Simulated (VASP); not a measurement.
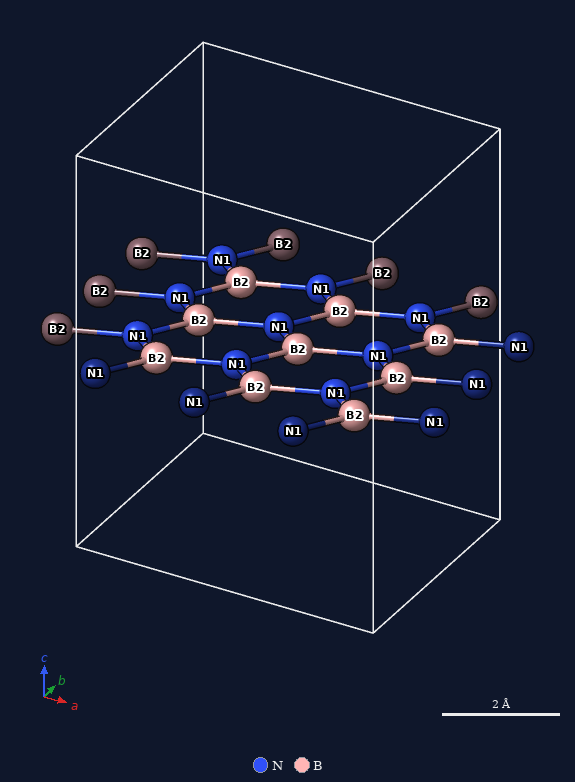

Fig. 1: The structure (ball-and-stick view of the 3 × 3 repeat of the cell, with the vacuum cut short, seen slightly off an axis; neighbours outside the cell are drawn fainter; atoms are numbered from 1 in the order of the input). Near neighbours in the crystal (not all of them lie inside the picture): N has 3 B at 1.44 Å; B has 3 N at 1.44 Å.

## Single-point calculation of BN

BN (slab, 2 atoms in the cell), computed with Kohn-Sham DFT of a periodic cell, PBE, VASP PAW PBE potentials, recommended, no spin polarisation (VASP 6.6.1).

The structure derives from an entry of the Crystallography Open Database. It belongs to a series of runs on one base structure; here: grid = ENCUT=460 k=8x8x1 vacuum=18 LDIPOL=True ISMEAR=0 SIGMA=0.05 EDIFF=1e-07.

### INCAR
```
SYSTEM = BN
  ALGO = Normal
  DIPOL = 0.5 0.5 0.500
  EDIFF = 1E-7
  ENCUT = 460
  GGA = PE
  IDIPOL = 3
  ISIF = 2
  ISMEAR = 0
  LASPH = .True.
  LCHARG = .False.
  LDIPOL = .True.
  LREAL = .False.
  LVACPOTAV = .True.
  LVHAR = .True.
  LWAVE = .False.
  NBANDS = 14
  NELM = 120
  PREC = Accurate
  SIGMA = 0.05
```

### KPOINTS
```
k-points
0
Gamma
  8 8 1
  0 0 0
```

### POSCAR
```
BN
1.0
    2.4982400000      0.0000000000      0.0000000000
   -1.2491200000      2.1635393000      0.0000000000
    0.0000000000      0.0000000000     18.0000000000
N B
1 1
Direct
    0.3333333333      0.6666666667      0.5000000000
    0.6666666667      0.3333333333      0.5000000000
```

Launch command:
```bash
cat potpaw_PBE.64/N/POTCAR potpaw_PBE.64/B/POTCAR > POTCAR
mpirun -np 1 vasp_std > vasp.out
```

### OSZICAR
```
N       E                     dE             d eps       ncg     rms          rms(c)
DAV:   1     0.397549750981E+02    0.39755E+02   -0.30456E+03   296   0.372E+02
DAV:   2    -0.153904110072E+02   -0.55145E+02   -0.47806E+02   374   0.107E+02
DAV:   3    -0.195096958575E+02   -0.41193E+01   -0.40952E+01   372   0.323E+01
DAV:   4    -0.195629803107E+02   -0.53284E-01   -0.53276E-01   344   0.439E+00
DAV:   5    -0.195635635242E+02   -0.58321E-03   -0.58320E-03   368   0.391E-01    0.807E+00
DAV:   6    -0.178710612834E+02    0.16925E+01   -0.51102E+00   374   0.976E+00    0.367E+00
DAV:   7    -0.176946250184E+02    0.17644E+00   -0.56615E-01   372   0.331E+00    0.231E+00
DAV:   8    -0.176091098068E+02    0.85515E-01   -0.22936E-01   406   0.224E+00    0.558E-01
DAV:   9    -0.176011121482E+02    0.79977E-02   -0.33450E-02   360   0.826E-01    0.178E-01
DAV:  10    -0.175973233592E+02    0.37888E-02   -0.19000E-03   352   0.240E-01    0.594E-02
DAV:  11    -0.175961240535E+02    0.11993E-02   -0.10867E-03   364   0.121E-01    0.534E-02
DAV:  12    -0.175960078242E+02    0.11623E-03   -0.63455E-04   310   0.821E-02    0.200E-02
DAV:  13    -0.175970872376E+02   -0.10794E-02   -0.12037E-04   312   0.428E-02    0.175E-02
DAV:  14    -0.175975822904E+02   -0.49505E-03   -0.11282E-04   310   0.408E-02    0.688E-03
DAV:  15    -0.175977481701E+02   -0.16588E-03   -0.29716E-05   292   0.178E-02    0.348E-03
DAV:  16    -0.175977725000E+02   -0.24330E-04   -0.11983E-06   362   0.386E-03    0.295E-03
DAV:  17    -0.175978162364E+02   -0.43736E-04   -0.32627E-06   318   0.544E-03    0.268E-03
DAV:  18    -0.175978256145E+02   -0.93782E-05   -0.12028E-07   318   0.125E-03    0.105E-03
DAV:  19    -0.175978279563E+02   -0.23417E-05   -0.15108E-07   332   0.168E-03    0.651E-04
DAV:  20    -0.175978287286E+02   -0.77233E-06   -0.21614E-08   316   0.658E-04    0.361E-05
DAV:  21    -0.175978287752E+02   -0.46633E-07   -0.53463E-10   312   0.128E-04
   1 F= -.17597829E+02 E0= -.17597829E+02  d E =-.304559E-21
```

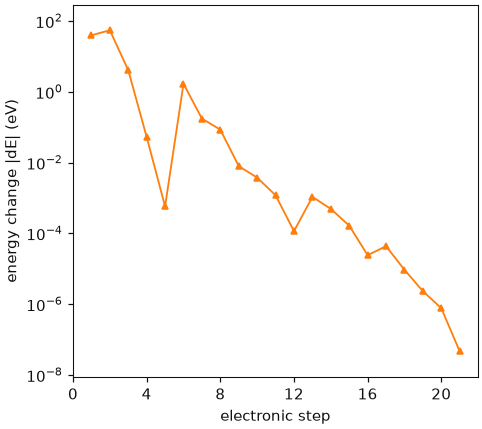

Fig. 2: Convergence of the self-consistent field: energy change |dE| against the electronic step. It takes 21 electronic steps. The density is held fixed in the first few steps, and dE rises again when its update begins.

### Parts of OUTCAR
```
SYSTEM = BN
   EDIFF = 1E-7
   ENCUT = 460
   GGA = PE
   ISIF = 2
   ISMEAR = 0
   LASPH = .True.
   LREAL = .False.
   NELM = 120
   PREC = Accurate

 Found     10 irreducible k-points:

 Following reciprocal coordinates:
            Coordinates               Weight
  0.000000  0.000000  0.000000      1.000000
  0.125000  0.000000  0.000000      6.000000
  0.250000  0.000000  0.000000      6.000000
  0.375000  0.000000  0.000000      6.000000
  0.500000  0.000000  0.000000      3.000000
  0.125000  0.125000  0.000000      6.000000
   k-points           NKPTS =     10   k-points in BZ     NKDIM =     10   number of bands    NBANDS=     14
   number of dos      NEDOS =    301   number of ions     NIONS =      2
   total plane-waves  NPLWV =  40824
   dimension x,y,z NGX =    18 NGY =   18 NGZ =  126
   dimension x,y,z NGXF=    36 NGYF=   36 NGZF=  252
   ions per type =               1   1
   NGX,Y,Z   is equivalent  to a cutoff of  11.98, 11.98, 11.64 a.u.
   NGXF,Y,Z  is equivalent  to a cutoff of  23.96, 23.96, 23.27 a.u.
 SYSTEM =  BN
   PREC   = accura    normal or accurate (medium, high low for compatibility)
   ISTART =      0    job   : 0-new  1-cont  2-samecut
   ICHARG =      2    charge: 1-file 2-atom 10-const
   ISPIN  =      1    spin polarized calculation?
   LNONCOLLINEAR =      F non collinear calculations
   LSORBIT =      F    spin-orbit coupling
   LASPH  =      T    aspherical Exc in radial PAW
   ENCUT  =  460.0 eV  33.81 Ry    5.81 a.u.   4.37  4.37 31.48*2*pi/ulx,y,z
   NELM   =    120;   NELMIN=  2; NELMDL= -5     # of ELM steps
   EDIFF  = 0.1E-06   stopping-criterion for ELM
   LREAL  =      F    real-space projection
   EDIFFG = 0.1E-05   stopping-criterion for IOM
   NSW    =      0    number of steps for IOM
   IBRION =     -1    ionic relax: 0-MD 1-quasi-New 2-CG
   NFREE  =      0    steps in history (QN), initial steepest desc. (CG)
   ISIF   =      2    stress and relaxation
   ISYM   =      2    0-nonsym 1-usesym 2-fastsym
   POTIM  = 0.5000    time-step for ionic-motion
   TEBEG  =    0.0;   TEEND  =   0.0 temperature during run
   PSTRESS=    0.0 pullay stress
   NELECT =       8.0000    total number of electrons
   NUPDOWN=      -1.0000    fix difference up-down
   EMIN   =  10.00;   EMAX   =-10.00  energy-range for DOS
   EFERMI =   0.00;   METHOD = LEGACY
   ISMEAR =     0;   SIGMA  =   0.05  broadening in eV -4-tet -1-fermi 0-gaus
   EFERMI_NEDOS =   21; number of points for ismear=-14 and -15
   IALGO  =     38    algorithm
   IMIX   =      4    mixing-type and parameters
     AMIX     =   0.40;   BMIX     =  1.00
     AMIX_MAG =   1.60;   BMIX_MAG =  1.00
  volume/ion in A,a.u.               =      48.65       328.28
  Fermi-wavevector in a.u.,A,eV,Ry     =   0.711892  1.345282  6.895307  0.506791
  Thomas-Fermi vector in A             =   1.799124
   LORBIT       =      0    0 simple, 1 ext, 2 COOP (PROOUT), +10 PAW based schemes
   GGA     = PE    functional components
   LHFCALC =     F    Hartree Fock is set to
   AEXX    =    0.0000 exact exchange contribution
   IVDW    =     0    specifies the selected vdW correction
   LEPSILON=     F    determine dielectric tensor
   LRPA    =     F    only Hartree local field effects (RPA)
 non-spin polarized calculation
 Gauss-broadening in eV      SIGMA  =   0.05
  energy-cutoff  :      460.00
  volume of cell :       97.29
 maximum number of plane-waves:      2229
 NGX is ok and might be reduce to    18
   NGX =  9   NGY =  9   NGZ = 63

 number of electron       7.9999997 magnetization

 dipolmoment           0.000000      0.000000     -0.000000 electrons x Angstroem

 Free energy of the ion-electron system (eV)
  ---------------------------------------------------
  ext. energy  EPLUGINS =         0.00000000
  ---------------------------------------------------
  free energy    TOTEN  =       -17.59782878 eV

  energy without entropy =      -17.59782878  energy(sigma->0) =      -17.59782878

 E-fermi :  -4.1634     XC(G=0):  -2.3463     alpha+bet : -2.0339

 val. band max:       -4.4935350221   @ k =   0.3750   0.2500   0.0000
 cond. band min:       0.3764819854   @ k =   0.0000   0.0000   0.0000
 fundamental gap:      4.8700170075
 Fermi energy:        -4.1633534231

 k-point     1 :       0.0000    0.0000    0.0000
  band No.  band energies     occupation
      1     -22.0103      2.00000
      2      -9.5830      2.00000
      3      -5.6294      2.00000
      4      -5.6294      2.00000
      5       0.3765      0.00000
      6       1.3053      0.00000
      7       1.7110      0.00000
      8       2.8951      0.00000
      9       3.3502      0.00000
     10       5.4156      0.00000
     11       5.9964      0.00000
     12       7.3530      0.00000
     13       7.3530      0.00000
     14       8.2117      0.00000

 k-point     2 :       0.1250    0.0000    0.0000
  band No.  band energies     occupation
      1     -21.7098      2.00000
      2      -9.1785      2.00000
      3      -6.8226      2.00000
      4      -6.1775      2.00000
      5       0.8882      0.00000
      6       1.7817      0.00000
      7       2.2142      0.00000
      8       3.3636      0.00000
      9       3.8554      0.00000
     10       5.7659      0.00000
     11       6.4508      0.00000
     12       7.2543      0.00000
     13       7.8891      0.00000
     14       8.6531      0.00000

 k-point     3 :       0.2500    0.0000    0.0000
  band No.  band energies     occupation
      1     -20.8508      2.00000
      2      -9.4012      2.00000
      3      -8.0122      2.00000
      4      -7.2579      2.00000
      5       2.3426      0.00000
      6       3.0769      0.00000
      7       3.7103      0.00000
      8       4.4671      0.00000
      9       5.2690      0.00000
     10       5.6418      0.00000
     11       6.6754      0.00000
     12       7.8721      0.00000
     13       8.2794      0.00000
     14      11.3472      0.00000

 k-point     4 :       0.3750    0.0000    0.0000
  band No.  band energies     occupation
      1     -19.6440      2.00000
      2     -11.9763      2.00000
      3      -8.1264      2.00000
      4      -6.3237      2.00000
      5       2.0123      0.00000
      6       4.5321      0.00000
      7       5.9068      0.00000
      8       6.0401      0.00000
      9       6.4821      0.00000
     10       7.4622      0.00000
     11       8.0161      0.00000
     12       9.9883      0.00000
     13      10.6154      0.00000
     14      12.1735      0.00000

 k-point     5 :       0.5000    0.0000    0.0000
  band No.  band energies     occupation
      1     -18.9037      2.00000
      2     -13.2170      2.00000
      3      -8.4445      2.00000
      4      -5.2104      2.00000
      5       0.5177      0.00000
      6       5.5251      0.00000
      7       8.2127      0.00000
      8       8.6512      0.00000
      9       8.8914      0.00000
     10       9.4335      0.00000
     11       9.7096      0.00000
     12       9.7730      0.00000
     13      10.5793      0.00000
     14      11.0185      0.00000

 k-point     6 :       0.1250    0.1250    0.0000
  band No.  band energies     occupation
      1     -21.1281      2.00000
      2      -8.4562      2.00000
      3      -8.3911      2.00000
      4      -7.2458      2.00000
      5       1.8793      0.00000
      6       2.6930      0.00000
      7       3.2162      0.00000
      8       4.2167      0.00000
      9       4.8477      0.00000
     10       5.8466      0.00000
     11       7.3856      0.00000
     12       7.6029      0.00000
     13       7.6711      0.00000
     14       9.5666      0.00000

 [... further k-points ...]

------------------------ aborting loop because EDIFF is reached ----------------------------------------

  FORCE on cell =-STRESS in cart. coord.  units (eV):
  Direction    XX          YY          ZZ          XY          YZ          ZX
  --------------------------------------------------------------------------------------
  -------------------------------------------------------------------------------------
  Total        0.6314205      0.6314205     -0.1122439      0.0000000     -0.0000000      0.0000000
  in kB       10.3981917     10.3981916     -1.8484244      0.0000000     -0.0000000      0.0000000
  external PRESSURE =       6.3159863 kB  Pullay stress =       0.0000000 kB

 VOLUME and BASIS-vectors are now :
 -----------------------------------------------------------------------------
  energy-cutoff  :      460.00
  volume of cell :       97.29
      direct lattice vectors                 reciprocal lattice vectors
     2.498240000  0.000000000  0.000000000     0.400281798  0.231102805  0.000000000
    -1.249120000  2.163539300  0.000000000     0.000000000  0.462205609  0.000000000
     0.000000000  0.000000000 18.000000000     0.000000000  0.000000000  0.055555556

 POSITION                                       TOTAL-FORCE (eV/Angst)
 -----------------------------------------------------------------------------------
     -0.00000      1.44236      9.00000        -0.000000     -0.000000      0.000000
      1.24912      0.72118      9.00000         0.000000      0.000000      0.000000
 -----------------------------------------------------------------------------------
    total drift:                                0.000002     -0.000001     -0.000000

  FREE ENERGIE OF THE ION-ELECTRON SYSTEM (eV)
  ---------------------------------------------------
  free  energy   TOTEN  =       -17.5978287752 eV

  energy  without entropy=      -17.5978287752  energy(sigma->0) =      -17.59782878

 vacuum level on the upper side and lower side of the slab         1.498         1.498
```

### CONTCAR
```
BN
   1.00000000000000
     2.4982400000000000    0.0000000000000000    0.0000000000000000
    -1.2491200000000000    2.1635393000000001    0.0000000000000000
     0.0000000000000000    0.0000000000000000   18.0000000000000000
  N               B
     1     1
Direct
     0.3333333332999970    0.6666666667000030    0.5000000000000000
     0.6666666667000030    0.3333333332999970    0.5000000000000000

  0.00000000E+00  0.00000000E+00  0.00000000E+00
  0.00000000E+00  0.00000000E+00  0.00000000E+00
```

### Results in brief

| quantity | value |
| --- | --- |
| outcome | converged |
| electrons treated | 8 |
| free energy | −17.5978 eV |
| Fermi energy | −4.163 eV |
| gap on the k-point mesh | 4.87 eV |
| largest force (length of the vector) | under 0.001 eV/Å |
| hardware | 1 thread of Intel Xeon @ 2.50GHz (Skylake/Cascade Lake), 128 GiB of memory available, shared host |
| wall time | 19 s |
| peak memory | 0.18 GiB |

### Remarks

Settings chosen away from the usual ones: grid = ENCUT=460 k=8x8x1 vacuum=18 LDIPOL=True ISMEAR=0 SIGMA=0.05 EDIFF=1e-07. The settings depart from the standard set-up of this series, which can bear on the numbers.
